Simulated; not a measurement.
## Single-point calculation, with input and output: HfS2

The run: single-point calculation of HfS2 (6 atoms in the cell). Method and program: DFT PBE, scalar-relativistic, plane waves, PAW, no spin polarisation.

The structure was made by a generator, so it may or may not be a known phase. Figures and captions count atoms from 1; the log counts them from 0 in places.

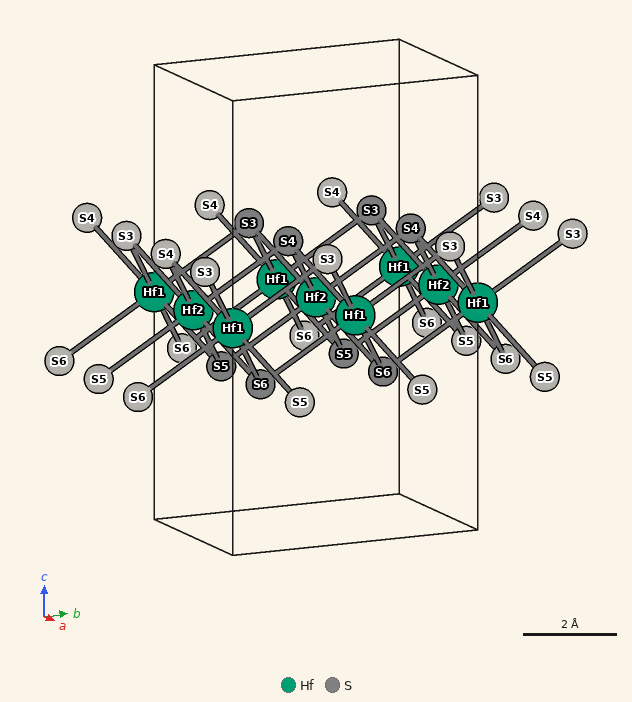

The structure (ball-and-stick view of the 1 × 2 repeat of the cell, with the vacuum cut short, seen slightly off an axis; neighbours outside the cell are drawn fainter; atoms are numbered from 1 in the order of the input). Near neighbours in the crystal (not all of them lie inside the picture): Hf has 6 S at 2.56 Å; S has 3 Hf at 2.56 Å.

### Results in brief

```csv
quantity,value
outcome,converged
electrons treated,76
free energy,−35060.3590 eV
Fermi energy,−5.752 eV
gap on the k-point mesh,1.29 eV
largest force (length of the vector),0.015 eV/Å
hardware,"1 thread of Arm Neoverse V2, 24 GiB of memory available, shared host"
wall time,17 s
peak memory,0.79 GiB
```

### Remarks

Spin–orbit coupling is left out, which matters for Hf.

### The input
```yaml
crystal:
  lattice:
    - [7.3035198331, -5.6e-09, 0.0]
    - [-1.8258799558, 3.1625168576, 0.0]
    - [0.0, 0.0, 29.96993632]
  atoms:
    - { symbol: Hf, position: [0.0, 0.0, 0.3003009384] }
    - { symbol: Hf, position: [0.5, 0.0, 0.3003009384] }
    - { symbol: S, position: [0.1666666667, 0.6666666667, 0.3485689345] }
    - { symbol: S, position: [0.6666666667, 0.6666666667, 0.3485689345] }
    - { symbol: S, position: [0.3333333333, 0.3333333333, 0.2520329423] }
    - { symbol: S, position: [0.8333333333, 0.3333333333, 0.2520329423] }
  periodic: [true, true, false]
basis:
  ecutwfc: 420
kpoints:
  mp_grid: { grid: [4, 4, 1] }
hamiltonian:
  xc: pbe
scf:
  occupations: { method: gaussian, width: 0.1 }
  lower_state_search: "off"
output:
  forces: true
  stress: true
  eigenvalues: true
```

Command:
```bash
dft run input.yaml --threads 1 --pin off --max-ram 2560MiB --backend cpu --events-out ev --progress --plain --runs-dir out
```

### What the program printed
```
Engine: dft, aarch64-unknown-linux-gnu
Pseudopotentials: kind: paw
Pseudopotential: Hf, paw, valence charge 26, recommended cutoff 420 eV (normal), Hf.paw
Pseudopotential: S, paw, valence charge 6, recommended cutoff 420 eV (normal), S.paw
Functional definition: PBE
  parameter kappa = 0.804
  parameter beta = 0.06672455060314922
  exchange = pbe_x(kappa = kappa, mu = beta*pi^2/3)
  correlation = pbe_c(beta = beta)
Crystal: 6 atoms, lattice volume = 692.231 Å³
Basis set: ecut = 420 eV, 13457 PW (Γ), exchange–correlation on 100×50×432 points (8 copies of the dense FFT grid, shifted against one another)
Bands: 46, of which v1, the nominal top of the filled ones, is band 38 counted from 1 (37 counted from 0)
Symmetry: 8 space group operations
Space group: P-3m1 (ITA 164), of the structure as read, at distance tolerance 8.8e-5 Å
k-points: 9 of 16
Non-local potential: Hf, projectors of the file, l = 0: 3, l = 1: 2, l = 2: 2, l = 3: 3
Non-local potential: S, projectors of the file, l = 0: 2, l = 1: 2, l = 2: 2
PAW form: soft (Blöchl's): semilocal exchange-correlation on the pseudo side does not see the compensation charge
PAW one-centre angular grid: Hf, 590 points (default); XC on 64 Gauss nodes
PAW one-centre angular grid: S, 110 points (default); XC on 64 Gauss nodes
Initial density: superposition of atomic densities (neutral atoms: chi_scale 0, normalization atom), corrected by the library's trained network
Initial wavefunctions: pseudopotential atomic-orbital guess
Functional: x = pbe(κ = 0.804, μ = 0.2195149727645171), c = pbe(β = 0.06672455060314922)
SCF iter   1: F=—  HF=-35060.356609 eV  |F-HF|=—  |Δ(HF+E_count)|=         —  Δρ=6.65e-4  dr2=3.87e-3  ethr=1.77e-3  ⟨swp⟩=11.7  Hψ=2433  notcnv=0
preconditioner: auto → Resta (q_TF=auto, 1.888 Å⁻¹)  ε∞=1.9  [insulator: Δε(μ)=1.289 eV  Ē_g=11.655 eV  σ=0.100 eV  W_gap=1.00  n_scr=62 (ndim 8)  ℏωp=10.9 eV  f_vac=0.785  D(μ)=0.00/eV (n_scr^D=0)  ε∞_Penn≈1.9  vacuum switching on, ρ_ref=9.9e-3 e/Å³]
SCF iter   2: F=—  HF=-35060.357696 eV  |F-HF|=—  |Δ(HF+E_count)|=   1.09e-3  Δρ=3.81e-4  dr2=6.89e-4  ethr=5.10e-6  ⟨swp⟩=4.2  Hψ=1387  notcnv=0  defer=2
SCF iter   3: F=—  HF=-35060.358849 eV  |F-HF|=—  |Δ(HF+E_count)|=   1.15e-3  Δρ=1.36e-4  dr2=2.77e-4  ethr=9.06e-7  ⟨swp⟩=3.6  Hψ=806  notcnv=0  defer=2
SCF iter   4: F=—  HF=-35060.359160 eV  |F-HF|=—  |Δ(HF+E_count)|=   3.11e-4  Δρ=4.74e-5  dr2=2.95e-5  ethr=3.64e-7  ⟨swp⟩=3.4  Hψ=832  notcnv=0  defer=2
SCF iter   5: F=—  HF=-35060.358975 eV  |F-HF|=—  |Δ(HF+E_count)|=   1.84e-4  Δρ=1.47e-5  dr2=1.29e-6  ethr=3.88e-8  ⟨swp⟩=2.8  Hψ=863  notcnv=0  defer=2
SCF iter   6: F=—  HF=-35060.358976 eV  |F-HF|=—  |Δ(HF+E_count)|=   9.20e-7  Δρ=4.50e-6  dr2=1.07e-7  ethr=1.69e-9  ⟨swp⟩=3.1  Hψ=913  notcnv=0  defer=2
SCF iter   7: F=-35060.358977 eV  HF=-35060.358977 eV  |F-HF|=9.39e-10  |Δ(HF+E_count)|=   3.47e-7  Δρ=7.85e-7  dr2=3.13e-9  ethr=1.32e-10  ⟨swp⟩=17.1  Hψ=2634  notcnv=0
SCF 1 converged in 7 iterations: F = -35060.358977 eV  dr2 = 3.13e-9
  greatest PAW one-centre occupation: 0.999 electrons in one spin orbital (limit 2), on the Hf atom at site 1 (counted from 0), in its partial waves of l = 0
```

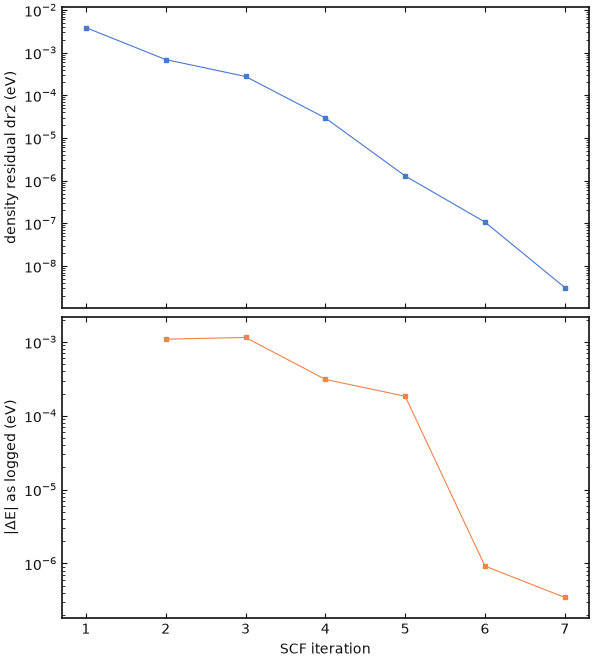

Convergence of the self-consistent field: density residual dr2 and size of the energy change against the SCF iteration. The residual falls at every step.

```
SCF converged after 7 iterations
Free energy (F): -35060.358977 eV
Harris-Foulkes:  -35060.358977 eV  (|F-HF|=9.39e-10)
Internal energy: -35060.358977 eV  (E = F + TS)
E sigma→0 (E₀):  -35060.358977 eV
Fermi energy:    -5.751763 eV
--- Per-component energies (eV) ---
  E_band       = -1583.380766
  E_kinetic    = 1266.119586
  E_local      = -157503.341764  (includes V_loc(G=0)·N_el)
  E_nonlocal   = -2374.058612
  E_hartree    = 77538.324529
  E_xc         = -987.123865
  E_vxc        = -880.078036  (∫ρ·V_xc dr)
  E_paw        = -16254.347904  (= ΣΔE_a)
  E_vpaw       = 2831.333630  (= ΣTr[D̂ρ^β])
  E_aug_tail   = 0.000004  (compensation charges beyond the density's cutoff)
  E_ewald      = 63254.069050
  E_smearing   = -0.000000  (= −TS)
  E_closure    = -0.000000  (closes the sum)
  Σ components = -35060.358977   (vs F -35060.358977, Δ=0.00e0)
--- Forces (eV/Å), atoms counted from 1 ---
  atom   1  Hf     0.00000000     0.00000000     0.00000000
  atom   2  Hf     0.00000000     0.00000000    -0.00000000
  atom   3  S      0.00906116     0.00523146    -0.01017108
  atom   4  S      0.00906116     0.00523146    -0.01017108
  atom   5  S     -0.00906116    -0.00523146     0.01017108
  atom   6  S     -0.00906116    -0.00523146     0.01017108
  max |Σ_I F_I| component: 6.94e-18 eV/Å
--- 2D stress c σ (N/m, compression-positive) ---
        0.036798      -0.161179       0.000000
       -0.161179       0.222911       0.000000
        0.000000       0.000000       0.000000
  P = ½ c Tr σ = 0.1299 N/m
--- Band table (eV; the first three rows and the last of 9) ---
  k-point 0: bands = ["-68.3681", "-68.3623", "-37.1143", "-37.0424", "-37.0060", "-36.9696", "-36.9335", "-36.9285", "-19.1691", "-18.4807", "-18.4283", "-18.3296", "-18.3200", "-18.3161", "-18.3114", "-18.3083", "-18.3080", "-18.3033", "-18.3018", "-18.3012", "-18.2940", "-18.2917", "-18.2876", "-18.0698", "-17.6140", "-17.4657", "-11.0761", "-10.3936", "-9.3670", "-9.0019", "-8.9999", "-8.7786", "-8.6294", "-7.6443", "-7.4479", "-7.2285", "-6.3981", "-6.3981", "-5.1035", "-4.3409", "-4.3367", "-3.5944", "-2.3260", "-2.2823", "-1.0903", "-0.7042"]
  k-point 1: bands = ["-68.3652", "-68.3623", "-37.0781", "-37.0250", "-37.0206", "-37.0116", "-37.0010", "-36.9526", "-18.6420", "-18.4248", "-18.4157", "-18.3678", "-18.3246", "-18.3197", "-18.3138", "-18.3086", "-18.3085", "-18.3061", "-18.3046", "-18.3011", "-18.2978", "-18.2926", "-18.2210", "-17.7557", "-17.7421", "-17.6971", "-10.3113", "-9.9443", "-9.7467", "-9.5936", "-9.0379", "-8.7533", "-8.7374", "-8.4714", "-8.4597", "-7.5643", "-7.2816", "-6.8970", "-4.7116", "-3.7664", "-3.2919", "-3.0852", "-2.7277", "-2.3510", "-1.3802", "-1.1118"]
  k-point 2: bands = ["-68.3623", "-68.3623", "-37.1096", "-37.1096", "-37.0075", "-37.0075", "-36.9729", "-36.9729", "-18.4286", "-18.4286", "-18.3199", "-18.3199", "-18.3142", "-18.3142", "-18.3109", "-18.3109", "-18.3030", "-18.3030", "-18.2946", "-18.2946", "-18.2917", "-18.2917", "-18.0699", "-18.0699", "-17.4659", "-17.4659", "-11.0765", "-11.0765", "-9.3671", "-9.3671", "-8.7778", "-8.7778", "-8.6310", "-8.6310", "-7.6436", "-7.6436", "-7.4478", "-7.4478", "-5.1017", "-5.1017", "-2.3280", "-2.3280", "-2.2793", "-2.2793", "-0.1922", "-0.1922"]
  k-point 8: bands = ["-68.3623", "-68.3623", "-37.0739", "-37.0739", "-37.0106", "-37.0106", "-37.0062", "-37.0062", "-18.4161", "-18.4161", "-18.3679", "-18.3679", "-18.3193", "-18.3193", "-18.3109", "-18.3109", "-18.3090", "-18.3090", "-18.3081", "-18.3081", "-18.2928", "-18.2928", "-17.7558", "-17.7558", "-17.7422", "-17.7422", "-10.3121", "-10.3121", "-9.7465", "-9.7465", "-9.0369", "-9.0369", "-8.4714", "-8.4714", "-8.4602", "-8.4602", "-7.5642", "-7.5642", "-3.7683", "-3.7683", "-3.2893", "-3.2893", "-2.3491", "-2.3491", "-1.1130", "-1.1130"]
```
